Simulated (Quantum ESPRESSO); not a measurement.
## Sb: geometry relaxation (part 1 of 4)

System: Sb (2 atoms in the cell).
Method: Kohn-Sham DFT of a periodic cell, PBEsol, GBRV 1.5 PBEsol, no spin polarisation (Quantum ESPRESSO 7.5).

The structure derives from a Materials Project entry.

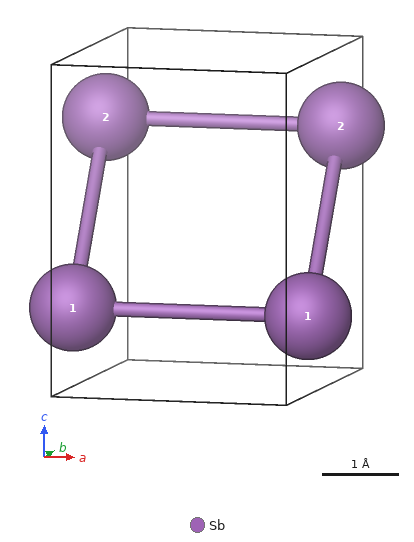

Fig. 1: The input geometry (ball-and-stick view of the cell of the calculation, seen slightly off an axis; atoms are numbered from 1 in the order of the input). Near neighbours in the crystal (not all of them lie inside the picture): Sb has 6 Sb at 3.04 to 3.18 Å.

### Input file
```
&CONTROL
  calculation = 'relax'
  prefix = 'pwscf'
  outdir = './tmp'
  pseudo_dir = './pseudo'
  tprnfor = .true.
  tstress = .true.
  disk_io = 'low'
  nstep = 40
  forc_conv_thr = 0.0004
  etot_conv_thr = 1d-05
/
&SYSTEM
  ibrav = 0
  nat = 2
  ntyp = 1
  ecutwfc = 45
  ecutrho = 360
  nbnd = 22
  occupations = 'smearing'
  smearing = 'fd'
  degauss = 0.00367493
/
&ELECTRONS
  conv_thr = 4d-10
  electron_maxstep = 120
  mixing_beta = 0.5
/
&IONS
  ion_dynamics = 'bfgs'
/
ATOMIC_SPECIES
Sb   121.7600 sb_pbesol_v1.4.uspp.F.UPF
CELL_PARAMETERS bohr
   6.0184943236    0.0000000000    0.0000000000
   0.0000000000    8.2156183419    0.0000000000
  -0.0750094660    0.0000000000    8.3258536256
ATOMIC_POSITIONS bohr
Sb     0.0504548990    2.0539045855    2.0079128155
Sb     5.8930299586    6.1617137564    6.3179408102
K_POINTS automatic
6 4 4 0 0 0
```

Hardware: 2 threads of Intel Xeon @ 2.50GHz (Skylake/Cascade Lake), 32 GiB of memory available, shared host.

Run as:
```bash
OMP_NUM_THREADS=1 mpirun -n 2 pw.x -nk 2 -in pw.in > pw.out
```

### What the program printed
```
This program is part of the open-source Quantum ESPRESSO suite
     for quantum simulation of materials; please cite
         "P. Giannozzi et al., J. Phys.:Condens. Matter 21 395502 (2009);
         "P. Giannozzi et al., J. Phys.:Condens. Matter 29 465901 (2017);
         "P. Giannozzi et al., J. Chem. Phys. 152 154105 (2020);
          URL
     in publications or presentations arising from this work. More details at

     Message from routine setup:
     using ibrav=0 with symmetry is DISCOURAGED, use correct ibrav instead

     K-points division:     npool     =       2
     Subspace diagonalization in iterative solution of the eigenvalue problem:
     a serial algorithm will be used

     G-vector sticks info
     --------------------
     sticks:   dense  smooth     PW     G-vecs:    dense   smooth      PW
     Sum        1413     711    217                47505    16771    2857

     Using Slab Decomposition

     bravais-lattice index     =            0
     lattice parameter (alat)  =       6.0185  a.u.
     unit-cell volume          =     411.6773 (a.u.)^3
     number of atoms/cell      =            2
     number of atomic types    =            1
     number of electrons       =        30.00
     number of Kohn-Sham states=           22
     kinetic-energy cutoff     =      45.0000  Ry
     charge density cutoff     =     360.0000  Ry
     scf convergence threshold =      4.0E-10
     mixing beta               =       0.5000
     number of iterations used =            8  plain     mixing
     energy convergence thresh.=      1.0E-05
     force convergence thresh. =      4.0E-04
     Exchange-correlation= SLA  PW   PSX  PSC
                           (   1   4  10   8   0   0   0)
     nstep                     =           40

     celldm(1)=   6.018494  celldm(2)=   0.000000  celldm(3)=   0.000000
     celldm(4)=   0.000000  celldm(5)=   0.000000  celldm(6)=   0.000000

     crystal axes: (cart. coord. in units of alat)
               a(1) = (   1.000000   0.000000   0.000000 )
               a(2) = (   0.000000   1.365062   0.000000 )
               a(3) = (  -0.012463   0.000000   1.383378 )

     reciprocal axes: (cart. coord. in units 2 pi/alat)
               b(1) = (  1.000000 -0.000000  0.009009 )
               b(2) = (  0.000000  0.732567 -0.000000 )
               b(3) = (  0.000000  0.000000  0.722868 )

     PseudoPot. # 1 for Sb read from file:
     sb_pbesol_v1.4.uspp.F.UPF
     Pseudo is Ultrasoft + core correction, Zval = 15.0
     Generated by new atomic code, or converted to UPF format
     Using radial grid of  891 points,  6 beta functions with:
                l(1) =   0
                l(2) =   0
                l(3) =   1
                l(4) =   1
                l(5) =   2
                l(6) =   2
     Q(r) pseudized with  8 coefficients,  rinner =    1.350   1.350   1.350
                                                       1.350   1.350

     atomic species   valence    mass     pseudopotential
     Sb               15.00   121.76000     Sb( 1.00)

      4 Sym. Ops., with inversion, found ( 2 have fractional translation)

   Cartesian axes

     site n.     atom                  positions (alat units)
         1        Sb     tau(   1) = (   0.0083833   0.3412655   0.3336238  )
         2        Sb     tau(   2) = (   0.9791535   1.0237966   1.0497544  )

     number of k points=    42  Fermi-Dirac smearing, width (Ry)=  0.0037
                       cart. coord. in units 2pi/alat
        k(    1) = (   0.0000000   0.0000000   0.0000000), wk =   0.0208333
        k(    2) = (   0.0000000   0.0000000   0.1807170), wk =   0.0416667
        k(    3) = (   0.0000000   0.0000000  -0.3614341), wk =   0.0208333
        k(    4) = (   0.0000000   0.1831419   0.0000000), wk =   0.0416667
        k(    5) = (   0.0000000   0.1831419   0.1807170), wk =   0.0833333
        k(    6) = (   0.0000000   0.1831419  -0.3614341), wk =   0.0416667
        k(    7) = (   0.0000000  -0.3662837   0.0000000), wk =   0.0208333
        k(    8) = (   0.0000000  -0.3662837   0.1807170), wk =   0.0416667
        k(    9) = (   0.0000000  -0.3662837  -0.3614341), wk =   0.0208333
        k(   10) = (   0.1666667   0.0000000   0.0015015), wk =   0.0416667
        k(   11) = (   0.1666667   0.0000000   0.1822186), wk =   0.0416667
        k(   12) = (   0.1666667   0.0000000  -0.3599325), wk =   0.0416667
        k(   13) = (   0.1666667   0.0000000  -0.1792155), wk =   0.0416667
        k(   14) = (   0.1666667   0.1831419   0.0015015), wk =   0.0833333
        k(   15) = (   0.1666667   0.1831419   0.1822186), wk =   0.0833333
        k(   16) = (   0.1666667   0.1831419  -0.3599325), wk =   0.0833333
        k(   17) = (   0.1666667   0.1831419  -0.1792155), wk =   0.0833333
        k(   18) = (   0.1666667  -0.3662837   0.0015015), wk =   0.0416667
        k(   19) = (   0.1666667  -0.3662837   0.1822186), wk =   0.0416667
        k(   20) = (   0.1666667  -0.3662837  -0.3599325), wk =   0.0416667
        k(   21) = (   0.1666667  -0.3662837  -0.1792155), wk =   0.0416667
        k(   22) = (   0.3333333   0.0000000   0.0030031), wk =   0.0416667
        k(   23) = (   0.3333333   0.0000000   0.1837201), wk =   0.0416667
        k(   24) = (   0.3333333   0.0000000  -0.3584310), wk =   0.0416667
        k(   25) = (   0.3333333   0.0000000  -0.1777140), wk =   0.0416667
        k(   26) = (   0.3333333   0.1831419   0.0030031), wk =   0.0833333
        k(   27) = (   0.3333333   0.1831419   0.1837201), wk =   0.0833333
        k(   28) = (   0.3333333   0.1831419  -0.3584310), wk =   0.0833333
        k(   29) = (   0.3333333   0.1831419  -0.1777140), wk =   0.0833333
        k(   30) = (   0.3333333  -0.3662837   0.0030031), wk =   0.0416667
        k(   31) = (   0.3333333  -0.3662837   0.1837201), wk =   0.0416667
        k(   32) = (   0.3333333  -0.3662837  -0.3584310), wk =   0.0416667
        k(   33) = (   0.3333333  -0.3662837  -0.1777140), wk =   0.0416667
        k(   34) = (  -0.5000000   0.0000000  -0.0045046), wk =   0.0208333
        k(   35) = (  -0.5000000   0.0000000   0.1762124), wk =   0.0416667
        k(   36) = (  -0.5000000   0.0000000  -0.3659387), wk =   0.0208333
        k(   37) = (  -0.5000000   0.1831419  -0.0045046), wk =   0.0416667
        k(   38) = (  -0.5000000   0.1831419   0.1762124), wk =   0.0833333
        k(   39) = (  -0.5000000   0.1831419  -0.3659387), wk =   0.0416667
        k(   40) = (  -0.5000000  -0.3662837  -0.0045046), wk =   0.0208333
        k(   41) = (  -0.5000000  -0.3662837   0.1762124), wk =   0.0416667
        k(   42) = (  -0.5000000  -0.3662837  -0.3659387), wk =   0.0208333

     Dense  grid:    47505 G-vectors     FFT dimensions: (  40,  50,  54)

     Smooth grid:    16771 G-vectors     FFT dimensions: (  25,  36,  36)

     Check: negative core charge=   -0.000003

     Initial potential from superposition of free atoms

     starting charge      28.0000, renormalised to      30.0000
     Starting wfcs are   18 randomized atomic wfcs +    4 random wfcs

     Self-consistent Calculation

     iteration #  1     ecut=    45.00 Ry     beta= 0.50
     Davidson diagonalization with overlap
     ethr =  1.00E-02,  avg # of iterations =  6.3

     total energy              =    -368.76763231 Ry
     estimated scf accuracy    <       2.08423538 Ry

     iteration #  2     ecut=    45.00 Ry     beta= 0.50
     Davidson diagonalization with overlap
     ethr =  6.95E-03,  avg # of iterations =  2.0

     total energy              =    -369.19288278 Ry
     estimated scf accuracy    <       0.01998950 Ry

     iteration #  3     ecut=    45.00 Ry     beta= 0.50
     Davidson diagonalization with overlap
     ethr =  6.66E-05,  avg # of iterations =  3.4

     total energy              =    -369.19429763 Ry
     estimated scf accuracy    <       0.00253749 Ry

     iteration #  4     ecut=    45.00 Ry     beta= 0.50
     Davidson diagonalization with overlap
     ethr =  8.46E-06,  avg # of iterations =  3.0

     total energy              =    -369.19449699 Ry
     estimated scf accuracy    <       0.00004272 Ry

     iteration #  5     ecut=    45.00 Ry     beta= 0.50
     Davidson diagonalization with overlap
     ethr =  1.42E-07,  avg # of iterations =  3.2

     total energy              =    -369.19450767 Ry
     estimated scf accuracy    <       0.00000525 Ry

     iteration #  6     ecut=    45.00 Ry     beta= 0.50
     Davidson diagonalization with overlap
     ethr =  1.75E-08,  avg # of iterations =  2.0

     total energy              =    -369.19450793 Ry
     estimated scf accuracy    <       0.00000012 Ry

     iteration #  7     ecut=    45.00 Ry     beta= 0.50
     Davidson diagonalization with overlap
     ethr =  3.85E-10,  avg # of iterations =  2.8

     total energy              =    -369.19450800 Ry
     estimated scf accuracy    <       0.00000001 Ry

     iteration #  8     ecut=    45.00 Ry     beta= 0.50
     Davidson diagonalization with overlap
     ethr =  4.32E-11,  avg # of iterations =  2.0

     End of self-consistent calculation

          k = 0.0000 0.0000 0.0000 (  2095 PWs)   bands (ev):

   -19.4732 -19.4520 -19.3931 -19.3643 -19.3416 -19.3415 -19.2994 -19.2990
   -19.2895 -19.2182  -2.6185   2.4713   6.1813   6.3133  11.8304  12.3294
    13.0859  13.2153  16.0769  16.7038  16.9671  17.7696

          k = 0.0000 0.0000 0.1807 (  2113 PWs)   bands (ev):

   -19.4393 -19.4387 -19.3781 -19.3757 -19.3358 -19.3357 -19.3054 -19.3054
   -19.3027 -19.2552  -2.1727   1.1095   6.8638   7.1889  10.9956  11.2565
    12.7617  13.6795  15.5052  16.9506  19.8634  20.1832

          k = 0.0000 0.0000-0.3614 (  2102 PWs)   bands (ev):

   -19.4156 -19.3992 -19.3713 -19.3490 -19.3304 -19.3289 -19.3242 -19.3205
   -19.3172 -19.3150  -1.0585  -0.6374   8.2348   8.7577   8.8747   9.0274
    13.7915  14.1647  17.5124  17.7529  18.4417  18.7231

          k = 0.0000 0.1831 0.0000 (  2092 PWs)   bands (ev):

   -19.4391 -19.4387 -19.3768 -19.3749 -19.3360 -19.3357 -19.3054 -19.3053
   -19.3033 -19.2560  -2.1574   1.1428   6.7480   7.1444  10.9664  11.1721
    12.7757  13.8158  15.5215  16.9658  19.9781  20.3372

          k = 0.0000 0.1831 0.1807 (  2106 PWs)   bands (ev):

   -19.4553 -19.4027 -19.3801 -19.3647 -19.3439 -19.3259 -19.3153 -19.3124
   -19.2973 -19.2728  -1.7327   0.7702   4.9891   7.8089  10.0477  13.1545
    13.9244  15.0062  15.1691  17.2664  18.1811  20.3994

          k = 0.0000 0.1831-0.3614 (  2114 PWs)   bands (ev):

   -19.4350 -19.4341 -19.3446 -19.3396 -19.3385 -19.3321 -19.3305 -19.3114
   -19.3018 -19.3018  -0.7184  -0.3677   5.3922   5.7117  12.5430  12.7507
    14.0073  14.2935  18.1515  18.3462  18.8627  19.0494

          k = 0.0000-0.3663 0.0000 (  2110 PWs)   bands (ev):

   -19.4095 -19.4095 -19.3502 -19.3502 -19.3354 -19.3354 -19.3253 -19.3253
   -19.3151 -19.3151  -0.8188  -0.8188   8.3285   8.3285   8.9011   8.9011
    14.0023  14.0023  17.8185  17.8185  18.8078  18.8078

          k = 0.0000-0.3663 0.1807 (  2114 PWs)   bands (ev):

   -19.4344 -19.4344 -19.3395 -19.3395 -19.3377 -19.3377 -19.3209 -19.3209
   -19.3020 -19.3020  -0.5268  -0.5268   5.5118   5.5118  12.5170  12.5170
    14.1630  14.1630  18.3501  18.3501  19.1455  19.1455

          k = 0.0000-0.3663-0.3614 (  2096 PWs)   bands (ev):

   -19.4512 -19.4512 -19.3463 -19.3463 -19.3360 -19.3360 -19.3046 -19.3046
   -19.2954 -19.2954  -0.1474  -0.1474   4.1744   4.1744  14.3384  14.3384
    15.1411  15.1411  18.9786  18.9786  20.0117  20.0117

          k = 0.1667 0.0000 0.0015 (  2098 PWs)   bands (ev):

   -19.4719 -19.4220 -19.3919 -19.3518 -19.3517 -19.3324 -19.3078 -19.3073
   -19.2889 -19.2177  -2.2554   2.8502   6.5125   6.6442   9.3293  12.1911
    13.4286  13.5527  13.7810  17.2893  17.9544  18.9452

          k = 0.1667 0.0000 0.1822 (  2104 PWs)   bands (ev):

   -19.4375 -19.4091 -19.3764 -19.3461 -19.3456 -19.3444 -19.3139 -19.3137
   -19.3021 -19.2546  -1.8038   1.4648   7.2022   7.5437   9.7225  11.3181
    11.6160  12.8325  14.0822  19.0350  19.5033  20.1990

          k = 0.1667 0.0000-0.3599 (  2100 PWs)   bands (ev):

   -19.3849 -19.3705 -19.3683 -19.3482 -19.3370 -19.3335 -19.3283 -19.3259
   -19.3247 -19.3218  -0.6961  -0.2719   8.5675   9.0969   9.2117   9.3530
    10.8934  11.2489  18.1591  18.3908  19.9810  20.2359

          k = 0.1667 0.0000-0.1792 (  2109 PWs)   bands (ev):

   -19.4375 -19.4091 -19.3764 -19.3461 -19.3456 -19.3444 -19.3140 -19.3138
   -19.3021 -19.2546  -1.8155   1.4916   7.1897   7.5210   9.7860  11.3531
    11.6589  12.7033  14.0358  19.0703  19.5606  20.1480

          k = 0.1667 0.1831 0.0015 (  2101 PWs)   bands (ev):

   -19.4373 -19.4089 -19.3752 -19.3463 -19.3456 -19.3441 -19.3139 -19.3136
   -19.3029 -19.2553  -1.7943   1.5115   7.0796   7.4891   9.7675  11.3039
    11.5559  12.7931  14.1960  19.0004  19.4177  20.2804

          k = 0.1667 0.1831 0.1822 (  2098 PWs)   bands (ev):

   -19.4398 -19.3806 -19.3645 -19.3582 -19.3542 -19.3347 -19.3244 -19.3116
   -19.3055 -19.2685  -1.3640   1.1332   5.3251   8.1332  10.1455  10.3915
    12.5185  14.2684  15.3203  17.4576  18.3482  19.5596

          k = 0.1667 0.1831-0.3599 (  2103 PWs)   bands (ev):

   -19.4159 -19.4116 -19.3497 -19.3486 -19.3437 -19.3297 -19.3190 -19.3126
   -19.3096 -19.3006  -0.3548  -0.0011   5.7362   6.0582  11.1006  11.3779
    12.9381  13.1382  17.4028  17.6107  19.1319  19.1710

          k = 0.1667 0.1831-0.1792 (  2098 PWs)   bands (ev):

   -19.4398 -19.3807 -19.3645 -19.3579 -19.3544 -19.3350 -19.3243 -19.3117
   -19.3055 -19.2684  -1.3749   1.1452   5.3344   8.1690  10.1863  10.3751
    12.4525  14.2660  15.2658  17.4077  18.3262  19.3978

          k = 0.1667-0.3663 0.0015 (  2094 PWs)   bands (ev):

   -19.3808 -19.3808 -19.3483 -19.3483 -19.3356 -19.3356 -19.3325 -19.3325
   -19.3241 -19.3241  -0.4549  -0.4549   8.6618   8.6618   9.2405   9.2405
    11.0932  11.0932  18.6034  18.6034  20.0467  20.0467

          k = 0.1667-0.3663 0.1822 (  2100 PWs)   bands (ev):

   -19.4134 -19.4134 -19.3492 -19.3492 -19.3367 -19.3367 -19.3135 -19.3135
   -19.3075 -19.3075  -0.1585  -0.1585   5.8414   5.8414  11.2393  11.2393
    12.9348  12.9348  17.5702  17.5702  19.4101  19.4101

          k = 0.1667-0.3663-0.3599 (  2120 PWs)   bands (ev):

   -19.4321 -19.4321 -19.3570 -19.3570 -19.3352 -19.3352 -19.3037 -19.3037
   -19.2917 -19.2917   0.2199   0.2199   4.5183   4.5183  11.5438  11.5438
    15.4683  15.4683  16.4282  16.4282  20.4981  20.4981

          k = 0.1667-0.3663-0.1792 (  2110 PWs)   bands (ev):

   -19.4135 -19.4135 -19.3494 -19.3494 -19.3368 -19.3368 -19.3136 -19.3136
   -19.3072 -19.3072  -0.1650  -0.1650   5.8729   5.8729  11.2709  11.2709
    12.8773  12.8773  17.4187  17.4187  19.3801  19.3801

          k = 0.3333 0.0000 0.0030 (  2100 PWs)   bands (ev):

   -19.4695 -19.3896 -19.3722 -19.3719 -19.3618 -19.3245 -19.3240 -19.2877
   -19.2683 -19.2168  -1.2760   3.9254   5.8797   7.3326   7.4605  10.2415
    13.2216  14.2587  14.4032  15.8588  16.0196  18.2130

          k = 0.3333 0.0000 0.1837 (  2098 PWs)   bands (ev):

   -19.4353 -19.3744 -19.3661 -19.3653 -19.3478 -19.3313 -19.3311 -19.3010
   -19.2806 -19.2534  -0.8205   2.4713   6.2841   8.0271   8.3719   9.4463
    12.1638  12.5513  14.9342  16.0448  16.4188  19.1176

          k = 0.3333 0.0000-0.3584 (  2103 PWs)   bands (ev):

   -19.3690 -19.3545 -19.3530 -19.3468 -19.3459 -19.3420 -19.3285 -19.3218
   -19.3194 -19.3052   0.2837   0.7213   7.3592   7.6941   9.3957   9.9487
    10.2836  10.4247  16.8092  17.0786  17.5876  17.9279

          k = 0.3333 0.0000-0.1777 (  2097 PWs)   bands (ev):

   -19.4352 -19.3744 -19.3663 -19.3653 -19.3474 -19.3315 -19.3311 -19.3009
   -19.2806 -19.2534  -0.8391   2.5156   6.3240   8.0096   8.3274   9.3713
    12.2160  12.6215  14.8798  16.0365  16.4601  19.0027

          k = 0.3333 0.1831 0.0030 (  2091 PWs)   bands (ev):

   -19.4347 -19.3731 -19.3664 -19.3654 -19.3480 -19.3316 -19.3307 -19.3016
   -19.2807 -19.2536  -0.8141   2.5277   6.3169   7.9049   8.3174   9.4196
    12.1597  12.5089  14.9905  16.0334  16.3104  18.9828

          k = 0.3333 0.1831 0.1837 (  2091 PWs)   bands (ev):

   -19.4241 -19.3752 -19.3621 -19.3547 -19.3443 -19.3321 -19.3220 -19.3117
   -19.3084 -19.2499  -0.3785   2.1477   6.1816   6.6890   8.8635   9.0947
    11.4180  14.0037  15.1819  16.4275  16.5539  18.9252

          k = 0.3333 0.1831-0.3584 (  2097 PWs)   bands (ev):

   -19.3926 -19.3773 -19.3689 -19.3683 -19.3419 -19.3296 -19.3274 -19.3272
   -19.2771 -19.2733   0.6332   1.0002   6.6064   6.9195   7.6952   7.9376
    13.7244  13.9571  14.4206  14.5975  19.9737  20.0614

          k = 0.3333 0.1831-0.1777 (  2099 PWs)   bands (ev):

   -19.4242 -19.3752 -19.3622 -19.3549 -19.3440 -19.3325 -19.3221 -19.3116
   -19.3083 -19.2499  -0.3959   2.1677   6.1949   6.7289   8.8527   9.1184
    11.3574  13.9768  15.1348  16.3073  16.5021  19.0714

          k = 0.3333-0.3663 0.0030 (  2086 PWs)   bands (ev):

   -19.3568 -19.3568 -19.3513 -19.3513 -19.3417 -19.3417 -19.3344 -19.3344
   -19.3085 -19.3085   0.5318   0.5318   7.5529   7.5529   9.5219   9.5219
    10.2891  10.2891  16.8287  16.8287  17.6509  17.6510

          k = 0.3333-0.3663 0.1837 (  2090 PWs)   bands (ev):

   -19.3846 -19.3846 -19.3690 -19.3690 -19.3346 -19.3346 -19.3280 -19.3280
   -19.2754 -19.2754   0.8382   0.8382   6.7007   6.7007   7.8206   7.8206
    13.7798  13.7798  14.4995  14.4995  20.2639  20.2640

          k = 0.3333-0.3663-0.3584 (  2102 PWs)   bands (ev):

   -19.4034 -19.4034 -19.3781 -19.3781 -19.3334 -19.3334 -19.3198 -19.3198
   -19.2561 -19.2561   1.2298   1.2298   5.3898   5.3898   8.0723   8.0723
    13.2032  13.2032  16.3639  16.3639  21.6385  21.6385

          k = 0.3333-0.3663-0.1777 (  2082 PWs)   bands (ev):

   -19.3846 -19.3846 -19.3692 -19.3692 -19.3346 -19.3346 -19.3278 -19.3278
   -19.2753 -19.2753   0.8278   0.8278   6.7548   6.7548   7.8340   7.8340
    13.6680  13.6680  14.4200  14.4200  20.2274  20.2274

          k =-0.5000 0.0000-0.0045 (  2112 PWs)   bands (ev):

   -19.4682 -19.3885 -19.3824 -19.3822 -19.3328 -19.3323 -19.3315 -19.2870
   -19.2361 -19.2163  -0.4949   4.2005   4.9649   7.8750   8.0050   8.3498
    14.1688  14.5442  14.5506  14.9810  15.1119  16.5799

          k =-0.5000 0.0000 0.1762 (  2102 PWs)   bands (ev):
```

Run time: the PBEsol relaxation behind this (2 atoms in its input) took 2.6 min on 2 MPI ranks of Intel Xeon Platinum 8259CL (Skylake/Cascade Lake). The machine was shared, so the time is rough.
